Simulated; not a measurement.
# Mending a single-point calculation on Cu

System: Cu (5 atoms in the cell).
Method of run A: DFT, PBE, plane waves, PAW, no spin polarisation.

The structure derives from a Materials Project entry. Some settings of this run were made unusual or wrong on purpose. Text and figures count atoms from 1; the logs count them from 0 in places.

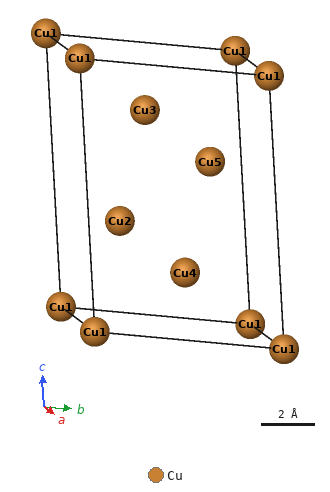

Fig. 1: The input geometry (ball-and-stick view of the reduced cell, seen slightly off an axis; atoms are numbered from 1 in the order of the input).

**The input, run A**
```yaml
crystal:
  lattice:
    - [10.33697152, -1.5e-07, -0.01238773]
    - [-1.5e-07, 10.33697893, -0.00025102]
    - [-3.10544535, -1.03378608, 3.63900146]
  atoms:
    - { symbol: Cu, position: [0.0, 0.0, 0.0] }
    - { symbol: Cu, position: [0.2, 0.4, 0.0] }
    - { symbol: Cu, position: [0.4, 0.8, 0.0] }
    - { symbol: Cu, position: [0.6, 0.2, 0.0] }
    - { symbol: Cu, position: [0.8, 0.6, 0.0] }
basis:
  ecutwfc: 420
kpoints:
  mp_grid: { grid: [7, 7, 18] }
hamiltonian:
  xc: pbe
scf:
  occupations: { method: gaussian, width: 0.1 }
  max_iter: 80
output:
  forces: true
  eigenvalues: true
  stress: true
```

Command:
```bash
dft run input.yaml --threads 8 --pin off --max-ram 20480MiB --backend cpu --events-out ev --progress --plain --runs-dir out
```

Hardware: 8 threads of AMD EPYC (Zen 5), 64 GiB of memory available, shared host.

**Output, shortened to warnings, some set-up lines, iterations and results (run A)**
```
Basis set: ecut = 420 eV, 7593 PW (Γ), exchange–correlation on 144×144×72 points (8 copies of the dense FFT grid, shifted against one another)
Symmetry: 10 space group operations
k-points: 442 of 882
Initial density: superposition of atomic densities (neutral atoms: chi_scale 0, normalization atom), corrected by the library's trained network
[...]
SCF iter   1: F=—  HF=-33109.495336 eV  |F-HF|=—  |Δ(HF+E_count)|=         —  Δρ=1.31e-3  dr2=4.60e-3  ethr=1.77e-3  ⟨swp⟩=7.3  Hψ=89381  notcnv=0  defer=76
SCF iter   2: F=—  HF=-33109.510203 eV  |F-HF|=—  |Δ(HF+E_count)|=   1.49e-2  Δρ=3.10e-3  dr2=2.44e-2  ethr=4.84e-6  ⟨swp⟩=2.0  Hψ=53265  notcnv=0  defer=656
SCF iter   3: F=—  HF=-33109.505372 eV  |F-HF|=—  |Δ(HF+E_count)|=   4.83e-3  Δρ=1.27e-3  dr2=3.25e-3  ethr=4.84e-6  ⟨swp⟩=2.0  Hψ=45387  notcnv=0  defer=656
SCF iter   4: F=—  HF=-33109.505255 eV  |F-HF|=—  |Δ(HF+E_count)|=   1.17e-4  Δρ=1.43e-4  dr2=6.84e-5  ethr=3.42e-6  ⟨swp⟩=2.0  Hψ=36423  notcnv=0  defer=656
SCF iter   5: F=—  HF=-33109.505398 eV  |F-HF|=—  |Δ(HF+E_count)|=   1.42e-4  Δρ=1.99e-5  dr2=3.07e-6  ethr=7.20e-8  ⟨swp⟩=2.0  Hψ=36645  notcnv=0  defer=656
SCF iter   6: F=-33109.505400 eV  HF=-33109.505400 eV  |F-HF|=6.77e-8  |Δ(HF+E_count)|=   2.85e-6  Δρ=2.82e-6  dr2=5.87e-8  ethr=1.05e-10  ⟨swp⟩=8.6  Hψ=113430  notcnv=0
SCF 1 converged in 6 iterations: F = -33109.505400 eV  dr2 = 5.87e-8
SCF converged after 6 iterations
Free energy (F): -33109.505400 eV
Harris-Foulkes:  -33109.505400 eV  (|F-HF|=6.77e-8)
Internal energy: -33109.462951 eV  (E = F + TS)
E sigma→0 (E₀):  -33109.484175 eV
Entropy (-TS):   -0.042450 eV (-8.490 meV/atom)
Fermi energy:    -1.254873 eV
--- Per-component energies (eV) ---
  E_band       = -3298.394752
  E_kinetic    = 1497.928959
  E_local      = -34211.494183  (includes V_loc(G=0)·N_el)
  E_nonlocal   = 2063.615048
  E_hartree    = 15169.868657
  E_xc         = -416.187787
  E_vxc        = -534.128564  (∫ρ·V_xc dr)
  E_paw        = -8419.116438  (= ΣΔE_a)
  E_vpaw       = -2454.089818  (= ΣTr[D̂ρ^β])
  E_aug_tail   = 0.001424  (compensation charges beyond the density's cutoff)
  E_ewald      = -8794.078631
  E_smearing   = -0.042450  (= −TS)
  E_closure    = 0.000000  (closes the sum)
  Σ components = -33109.505400   (vs F -33109.505400, Δ=0.00e0)
--- Forces (eV/Å), atoms counted from 1 ---
  atom   1  Cu    -0.00000000     0.00000000     0.00000000
  atom   2  Cu     0.00000000     0.00000000     0.00000000
  atom   3  Cu     0.00000000     0.00000000    -0.00000000
  atom   4  Cu    -0.00000000     0.00000000     0.00000000
  atom   5  Cu    -0.00000000     0.00000000     0.00000000
  max |Σ_I F_I| component: 2.12e-25 eV/Å
--- Stress (GPa, compression-positive) ---
       -1.803812       0.000003      -0.009239
        0.000003      -1.803681       0.000633
       -0.009239       0.000633      -1.601511
  P = ⅓ Tr σ = -1.7363 GPa (-17.363 kbar)
```

Q: What went wrong, and how is the input to be mended?

A: A setting was made wrong on purpose: a lattice typed in bohr (`crystal.lattice`). Numbers in bohr are read as ångström, so the cell is 1.89 times too large and the atoms hardly bond. The program still converged; that alone doesn't make its numbers results for the intended system.

A run of the same system that converges differs from this input as follows (lines with − go, lines with + come):
```diff
-    - [10.33697152, -1.5e-07, -0.01238773]
-    - [-1.5e-07, 10.33697893, -0.00025102]
-    - [-3.10544535, -1.03378608, 3.63900146]
+    - [5.4700898269, -7.96e-08, -0.006555305]
+    - [-7.96e-08, 5.4700937532, -0.0001328352]
+    - [-1.6433309328, -0.547056039, 1.925676666]
-  max_iter: 80
```

**Output, shortened to warnings, some set-up lines, iterations and results (run B)**
```
Basis set: ecut = 420 eV, 1137 PW (Γ), exchange–correlation on 80×80×36 points (8 copies of the dense FFT grid, shifted against one another)
Symmetry: 10 space group operations
k-points: 442 of 882
Initial density: superposition of atomic densities (neutral atoms: chi_scale 0, normalization atom), corrected by the library's trained network
[...]
SCF iter   1: F=—  HF=-33125.732949 eV  |F-HF|=—  |Δ(HF+E_count)|=         —  Δρ=1.16e-3  dr2=3.52e-4  ethr=1.77e-3  ⟨swp⟩=5.1  Hψ=80346  notcnv=0  defer=523
SCF iter   2: F=—  HF=-33125.733406 eV  |F-HF|=—  |Δ(HF+E_count)|=   4.56e-4  Δρ=5.88e-4  dr2=9.13e-5  ethr=3.70e-7  ⟨swp⟩=2.8  Hψ=56523  notcnv=0  defer=555
SCF iter   3: F=—  HF=-33125.733474 eV  |F-HF|=—  |Δ(HF+E_count)|=   6.85e-5  Δρ=1.39e-4  dr2=7.76e-6  ethr=9.61e-8  ⟨swp⟩=2.1  Hψ=31352  notcnv=0  defer=555
SCF iter   4: F=—  HF=-33125.733476 eV  |F-HF|=—  |Δ(HF+E_count)|=   1.93e-6  Δρ=4.66e-5  dr2=6.22e-7  ethr=8.17e-9  ⟨swp⟩=2.0  Hψ=32272  notcnv=0  defer=555
SCF iter   5: F=-33125.733476 eV  HF=-33125.733476 eV  |F-HF|=6.96e-9  |Δ(HF+E_count)|=   9.25e-8  Δρ=1.07e-5  dr2=4.32e-8  ethr=6.54e-10  ⟨swp⟩=2.4  Hψ=35765  notcnv=0  …
SCF iter   6: F=-33125.733476 eV  HF=-33125.733476 eV  |F-HF|=2.67e-8  |Δ(HF+E_count)|=   2.17e-9  Δρ=4.12e-6  dr2=5.74e-9  ethr=4.55e-11  ⟨swp⟩=6.3  Hψ=109317  notcnv=0
SCF 1 converged in 6 iterations: F = -33125.733476 eV  dr2 = 5.74e-9
SCF converged after 6 iterations
Free energy (F): -33125.733476 eV
Harris-Foulkes:  -33125.733476 eV  (|F-HF|=2.67e-8)
Internal energy: -33125.726501 eV  (E = F + TS)
E sigma→0 (E₀):  -33125.729988 eV
Entropy (-TS):   -0.006975 eV (-1.395 meV/atom)
Fermi energy:    17.335042 eV
--- Per-component energies (eV) ---
  E_band       = -1750.603569
  E_kinetic    = 1501.657273
  E_local      = -20025.310022  (includes V_loc(G=0)·N_el)
  E_nonlocal   = 1947.619586
  E_hartree    = 8830.420366
  E_xc         = -449.154465
  E_vxc        = -579.730623  (∫ρ·V_xc dr)
  E_paw        = -8312.560408  (= ΣΔE_a)
  E_vpaw       = -2255.695506  (= ΣTr[D̂ρ^β])
  E_aug_tail   = 0.001092  (compensation charges beyond the density's cutoff)
  E_ewald      = -16618.399922
  E_smearing   = -0.006975  (= −TS)
  E_closure    = -0.000000  (closes the sum)
  Σ components = -33125.733476   (vs F -33125.733476, Δ=0.00e0)
--- Forces (eV/Å), atoms counted from 1 ---
  atom   1  Cu     0.00000000     0.00000000    -0.00000000
  atom   2  Cu     0.00000000     0.00000000     0.00000000
  atom   3  Cu     0.00000000     0.00000000     0.00000000
  atom   4  Cu     0.00000000     0.00000000    -0.00000000
  atom   5  Cu     0.00000000     0.00000000    -0.00000000
  max |Σ_I F_I| component: 1.50e-26 eV/Å
--- Stress (GPa, compression-positive) ---
        9.800953       0.041404      -0.010101
        0.041404       9.553367       0.002180
       -0.010101       0.002180       0.001364
  P = ⅓ Tr σ = 6.4519 GPa (64.519 kbar)
```

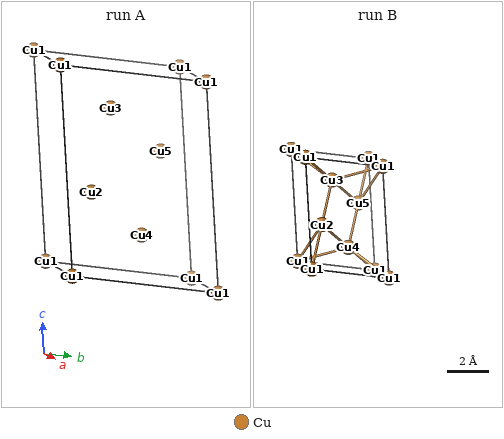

Fig. 2: The two input geometries at one scale (ball-and-stick view of the reduced cell, seen slightly off an axis). The atoms keep their places relative to the cell (all moves are under 0.005 Å). The drawn cell changes as follows: a 4.894 → 2.590 Å (−47.1 %), b 8.156 → 4.316 Å (−47.1 %), c 10.337 → 5.470 Å (−47.1 %); the volume changes by −85.2 %. Among the contacts that change: Cu1–Cu1 4.894 → 2.590 Å, Cu1–Cu3 4.883 → 2.584 Å, Cu1–Cu2 4.623 → 2.446 Å.

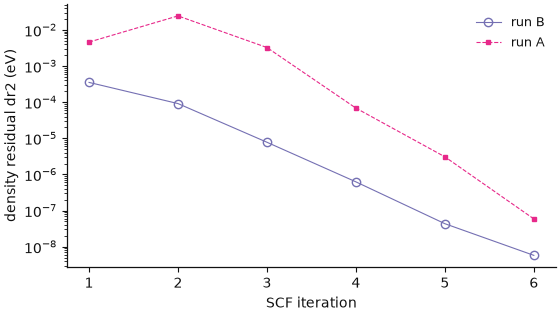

Fig. 3: Convergence of the two runs: density residual dr2 against the SCF iteration. Run B takes 6 iterations in all, and run A takes 6.

**The two runs side by side**

```tsv
quantity	run A	run B
outcome	converged	converged
free energy per atom (eV)	−6621.9011	−6625.1467
energy per atom, smearing taken to zero (eV)	−6621.8968	−6625.1460
gap on the mesh (eV)	0.00	0.00
pressure (GPa)	−1.74	6.45
volume per atom (Å³)	77.69	11.51
largest force (eV/Å)	0.000	0.000
SCF iterations	6	6
irreducible k-points	442	442
plane waves at Γ	7593	1137
wall time (shared host)	17 s	2.7 s
```

With the same functional and potentials, run B lies 3245.6 meV per atom lower. The pressure goes from −1.74 to 6.45 GPa. The volume per atom goes from 77.69 to 11.51 Å³. The number of SCF iterations is the same. The plane waves at Γ go from 7593 to 1137. On the same kind of shared host run B took about 0.16 times as long.
